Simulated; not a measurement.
## A series of single points on ZrBr

System: ZrBr (4 atoms in the cell).
Method: Kohn-Sham DFT of a periodic cell, PBE, built-in PAW, no spin polarisation.

The 5 runs differ only in the geometry, by an even scaling of the cell at fixed fractional positions. The structure derives from an entry of the Crystallography Open Database.

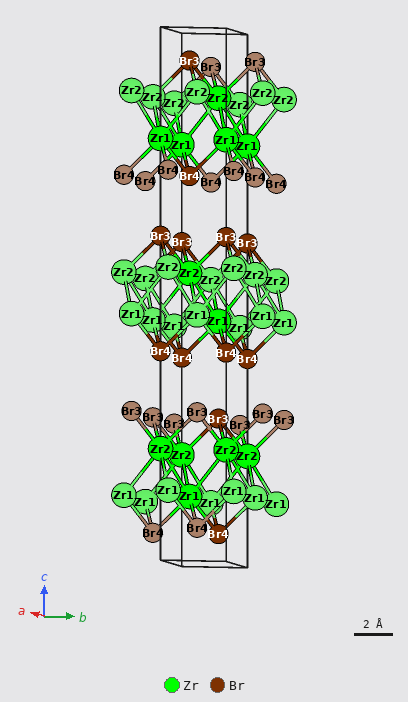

Figure 1. The structure of run 3 (ball-and-stick view of the cell 3 times as large as that of the calculation, set on its symmetry axes, seen at an oblique angle; neighbours outside the cell are drawn fainter; atoms are numbered from 1 in the order of the input).

### Input of run 3
```yaml
crystal:
  lattice:
    - [1.7631500069, 1.0179551311, 9.4189686934]
    - [-1.7631500069, 1.0179551311, 9.4189686934]
    - [0.0, -2.0359102622, 9.4189686934]
  atoms:
    - { symbol: Zr, position: [0.7908, 0.7908, 0.7908] }
    - { symbol: Zr, position: [0.2092, 0.2092, 0.2092] }
    - { symbol: Br, position: [0.6083, 0.6083, 0.6083] }
    - { symbol: Br, position: [0.3917, 0.3917, 0.3917] }
hamiltonian:
  xc: pbe
  pseudopotentials: { kind: paw }
kpoints:
  mp_grid: { grid: [9, 9, 9] }
scf:
  occupations: { method: fermi_dirac, width: 0.05 }
output:
  forces: true
  stress: true
  eigenvalues: true
```

Command:
```bash
dft run input.yaml --threads 2 --pin off --max-ram 5120MiB --backend cpu --events-out ev --progress --plain --runs-dir out
```

Lattice vectors (Å) and fractional positions of run 3:
```
   1.763150    1.017955    9.418969
  -1.763150    1.017955    9.418969
   0.000000   -2.035910    9.418969
Zr  0.790800  0.790800  0.790800
Zr  0.209200  0.209200  0.209200
Br  0.608300  0.608300  0.608300
Br  0.391700  0.391700  0.391700
```

Run 4 differs from it as follows:
```diff
-    - [1.7631500069, 1.0179551311, 9.4189686934]
-    - [-1.7631500069, 1.0179551311, 9.4189686934]
-    - [0.0, -2.0359102622, 9.4189686934]
+    - [1.7745993538, 1.0245654146, 9.4801325415]
+    - [-1.7745993538, 1.0245654146, 9.4801325415]
+    - [0.0, -2.0491308292, 9.4801325415]
```

### Results, with one run withheld

| run | volume per atom (Å³) | free energy per atom, from the lowest run given (meV) | pressure (GPa) |
| --- | --- | --- | --- |
| 1 | 23.369 | 52.39 | 8.23 |
| 2 | 24.363 | 14.59 | 4.09 |
| 3 | 25.358 | 0.00 | 0.72 |
| 4 | 25.855 | ? | ? |
| 5 | 26.352 | 4.33 | −2.02 |

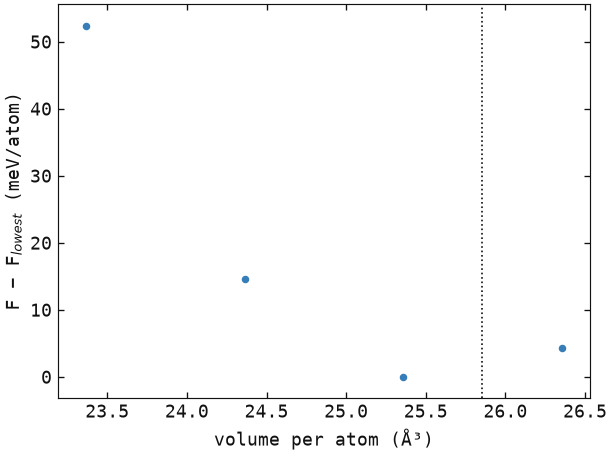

Figure 2. Free energy per atom of the runs given; the dotted line marks run 4.

Estimate the energy of run 4 from the others.

A quadratic polynomial in V^(−2/3) (the Birch–Murnaghan form), fitted to the 4 runs given, misses them by at most 0.03 meV per atom. With x = V^(−2/3) − 0.11753 Å⁻², it reads F = 5.3054 + 4891.8 x + 1.0169e+06 x² (meV per atom). At run 4 it gives 0.01 meV per atom, and the run itself gives 0.04. The slope of the fit gives a pressure −dF/dV of −0.73 GPa there, and the run prints −0.72 GPa. The fit has its minimum at 25.600 Å³ per atom, where V d²F/dV² gives 75 GPa. Cell shape and fractional positions are held, so this is the stiffness under even scaling; the relaxed bulk modulus wasn't computed and can be far lower in a crystal of layers, chains or molecules like this one.

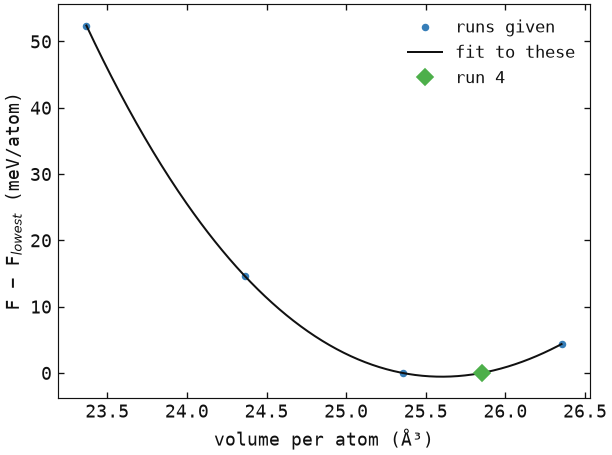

Figure 3. The fit and the withheld run.

### Output, shortened to warnings, some set-up lines, iterations and results (run 4)
```
Basis set: ecut = 420 eV, 1987 PW (Γ), FFT grids on a1−a3, a2−a3, a3, exchange–correlation on 48×48×144 points (8 copies of the dense FFT grid, shifted against one another)
Symmetry: 12 space group operations
k-points: 85 of 729
Initial density: superposition of atomic densities (neutral atoms: chi_scale 0, normalization atom), corrected by the library's trained network
[...]
SCF iter   1: F=—  HF=-13938.039373 eV  |F-HF|=—  |Δ(HF+E_count)|=         —  Δρ=3.05e-3  dr2=5.65e-3  ethr=1.77e-3  ⟨swp⟩=6.1  Hψ=9624  notcnv=0
SCF iter   2: F=—  HF=-13938.046442 eV  |F-HF|=—  |Δ(HF+E_count)|=   7.07e-3  Δρ=1.23e-3  dr2=1.01e-2  ethr=1.49e-5  ⟨swp⟩=2.3  Hψ=4597  notcnv=0
SCF iter   3: F=—  HF=-13938.045480 eV  |F-HF|=—  |Δ(HF+E_count)|=   9.61e-4  Δρ=8.15e-4  dr2=4.29e-3  ethr=1.49e-5  ⟨swp⟩=2.0  Hψ=2827  notcnv=0
SCF iter   4: F=—  HF=-13938.044828 eV  |F-HF|=—  |Δ(HF+E_count)|=   6.53e-4  Δρ=2.92e-4  dr2=5.97e-4  ethr=1.13e-5  ⟨swp⟩=2.0  Hψ=2288  notcnv=0
SCF iter   5: F=—  HF=-13938.044729 eV  |F-HF|=—  |Δ(HF+E_count)|=   9.88e-5  Δρ=6.78e-5  dr2=2.92e-5  ethr=1.57e-6  ⟨swp⟩=2.0  Hψ=2542  notcnv=0
SCF iter   6: F=—  HF=-13938.044710 eV  |F-HF|=—  |Δ(HF+E_count)|=   1.88e-5  Δρ=9.20e-6  dr2=3.21e-7  ethr=7.69e-8  ⟨swp⟩=2.0  Hψ=2660  notcnv=0
SCF iter   7: F=-13938.044710 eV  HF=-13938.044710 eV  |F-HF|=2.44e-9  |Δ(HF+E_count)|=   4.05e-8  Δρ=1.96e-6  dr2=4.71e-9  ethr=2.63e-10  ⟨swp⟩=6.7  Hψ=8884  notcnv=0
SCF 1 converged in 7 iterations: F = -13938.044710 eV  dr2 = 4.71e-9
SCF converged after 7 iterations
Free energy (F): -13938.044710 eV
Harris-Foulkes:  -13938.044710 eV  (|F-HF|=2.44e-9)
Internal energy: -13938.036001 eV  (E = F + TS)
E sigma→0 (E₀):  -13938.040355 eV
Entropy (-TS):   -0.008710 eV (-2.177 meV/atom)
Fermi energy:    9.870428 eV
--- Per-component energies (eV) ---
  E_band       = -294.078378
  E_kinetic    = 929.579267
  E_local      = -2505.575845  (includes V_loc(G=0)·N_el)
  E_nonlocal   = 300.149307
  E_hartree    = 876.680627
  E_xc         = -851.529263
  E_vxc        = -588.020973  (∫ρ·V_xc dr)
  E_paw        = -10401.102904  (= ΣΔE_a)
  E_vpaw       = -183.571728  (= ΣTr[D̂ρ^β])
  E_aug_tail   = 0.000044  (compensation charges beyond the density's cutoff)
  E_ewald      = -2286.237234
  E_smearing   = -0.008710  (= −TS)
  E_closure    = -0.000000  (closes the sum)
  Σ components = -13938.044710   (vs F -13938.044710, Δ=0.00e0)
--- Forces (eV/Å), atoms counted from 1 ---
  atom   1  Zr     0.00000000     0.00000000     0.56799013
  atom   2  Zr    -0.00000000    -0.00000000    -0.56799013
  atom   3  Br    -0.00000000    -0.00000000    -0.03508226
  atom   4  Br     0.00000000     0.00000000     0.03508226
  max |Σ_I F_I| component: 1.11e-16 eV/Å
--- Stress (GPa, compression-positive) ---
       -0.713615       0.000000      -0.000000
        0.000000      -0.713615       0.000000
       -0.000000       0.000000      -0.737424
  P = ⅓ Tr σ = -0.7216 GPa (-7.216 kbar)
```

Run times: 5 timed runs behind this (PBE single point; inputs of 4 atoms) took 4.9 to 7.4 s of wall time each (median 6.2 s), on 2 threads of Arm Neoverse V1. The hosts were shared with other jobs. The program was a development build.
